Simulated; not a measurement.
TiNi: several calculations on one system

## 1. Relaxation

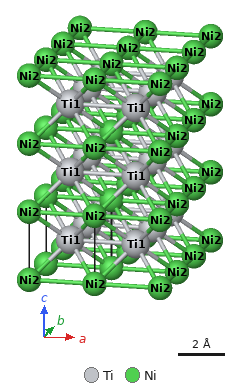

Starting structure of a crystal of TiNi (set up in P4/mmm). The picture is a ball-and-stick view of the cell of the calculation, repeated 2 × 3 × 3 with one cell outlined, seen slightly off an axis.

Case: uniaxial strain along c of +3.0 %; a, b and atoms relaxed.

The calculation used DFT PBE, scalar-relativistic, plane waves, PAW.

The input:
```yaml
crystal:
  lattice:
    - [2.9885654382, 0.0, 0.0]
    - [0.0, 2.9885654382, 0.0]
    - [0.0, 0.0, 3.1014835278]
  atoms:
    - { symbol: Ti, position: [0.5, 0.5, 0.5] }
    - { symbol: Ni, position: [0.0, 0.0, 0.0] }
basis:
  ecutwfc: 420
kpoints:
  mp_grid: { grid: [14, 14, 14] }
hamiltonian:
  xc: pbe
scf:
  occupations: { method: gaussian, width: 0.1 }
output:
  forces: true
  stress: true
  eigenvalues: true
relax:
  adjacent_minimum: "off"
  f_tol: 0.008
  max_steps: 40
  cell: { stress_tol: 0.015, fix: [c, angles] }
```

What does the optimiser find from here?

Answer. The energy falls by 1.0 meV per atom in 2 accepted moves (3 points after the start). All forces vanish by symmetry, so only the cell relaxes. Pressure: −2.31 GPa at the start and −0.41 GPa at the end. The SCF was repeated once at an unchanged geometry on a basis and grid sized afresh for the cell, which shifted the energy by less than 0.05 meV per atom at most. No atom moves by more than 0.005 Å relative to the cell. The drawn cell changes as follows: a = b 2.989 → 2.970 Å (−0.6 %), c unchanged at 3.101 Å; the volume changes by −1.2 %. Among the contacts that change: Ni2–Ni2 2.989 → 2.970 Å, Ti1–Ti1 2.989 → 2.970 Å, Ti1–Ni2 2.621 → 2.611 Å. The space group stays P4/mmm (No. 123).

## 2. Relaxation

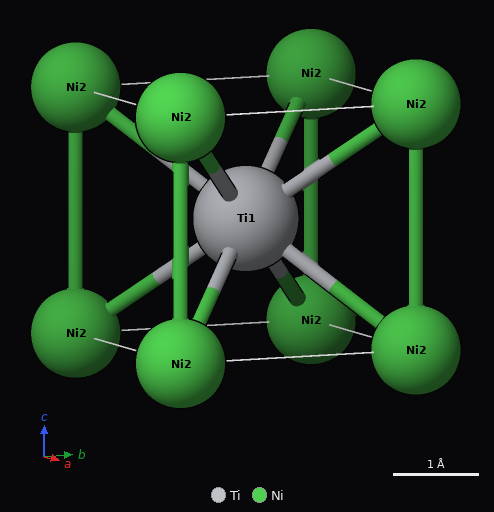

Solid TiNi (set up in P4/mmm), before the relaxation. A ball-and-stick model of the cell of the calculation, seen slightly off an axis.

Case: uniaxial strain along c of -3.0 %; a, b and atoms relaxed.

Computed with DFT PBE, scalar-relativistic, plane waves, PAW.

Input file:
```yaml
crystal:
  lattice:
    - [3.033732674, 0.0, 0.0]
    - [0.0, 3.033732674, 0.0]
    - [0.0, 0.0, 2.9208145844]
  atoms:
    - { symbol: Ti, position: [0.5, 0.5, 0.5] }
    - { symbol: Ni, position: [0.0, 0.0, 0.0] }
basis:
  ecutwfc: 420
kpoints:
  mp_grid: { grid: [14, 14, 14] }
hamiltonian:
  xc: pbe
scf:
  occupations: { method: gaussian, width: 0.1 }
output:
  forces: true
  stress: true
  eigenvalues: true
relax:
  adjacent_minimum: "off"
  f_tol: 0.008
  max_steps: 40
  cell: { stress_tol: 0.015, fix: [c, angles] }
```

**Where does the relaxation end?**

The energy falls by 1.4 meV per atom in 2 accepted moves (3 points after the start). All forces vanish by symmetry, so only the cell relaxes. The pressure goes from 2.49 to 0.20 GPa. The SCF was repeated once at an unchanged geometry on a basis and grid sized afresh for the cell, which shifted the energy by less than 0.05 meV per atom at most. The atoms keep their places relative to the cell (all moves are under 0.005 Å). The volume changes by +1.4 %, with a = b 3.034 → 3.055 Å (+0.7 %), c unchanged at 2.921 Å. Some distances before and after: Ti1–Ti1 3.034 → 3.055 Å, Ti1–Ni2 2.595 → 2.607 Å. The space group stays P4/mmm (No. 123). The run took of the order of 60 core-seconds on a shared host.

## 3. A change

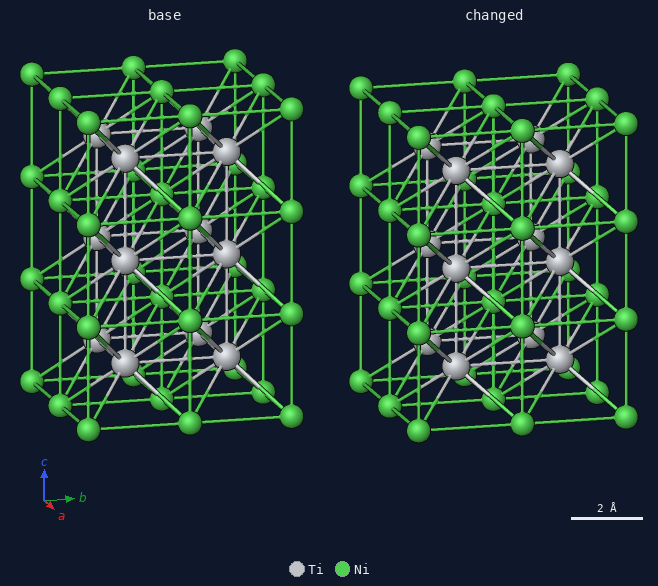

Left: solid TiNi (set up in Pm-3m). Right: the same structure after one change, at the same scale. A ball-and-stick model of the cell of the calculation, repeated 2 × 2 × 3 with one cell outlined, seen slightly off an axis.

All numbers below come from an electronic-structure code, DFT PBE, scalar-relativistic, plane waves, PAW. (plane-wave cutoff 420 eV; k-point mesh 14 × 14 × 14; occupations gaussian; smearing width 0.1 eV; no spin polarisation)

> What was changed?

Uniaxial strain along c, −4.5 %, is applied. The a and b axes and the atoms are relaxed.

> What does the change do?

The drawn cell changes as follows: a = b 3.011 → 3.075 Å (+2.1 %), c 3.011 → 2.876 Å (−4.5 %); the volume changes by −0.4 %. The atoms keep their places relative to the cell (all moves are under 0.005 Å). Some distances before and after: Ti–Ti 3.011 → 2.876 to 3.075 Å, Ni–Ni 3.011 → 2.876 to 3.075 Å. The space group (tolerance 0.01 Å) goes from Pm-3m (No. 221) to P4/mmm (No. 123). The energy rises by 1.5 meV per atom. Pressure: 0.0 GPa before, 0.5 GPa after. The principal stresses (compression positive) are 1.5 GPa along c and none across it.
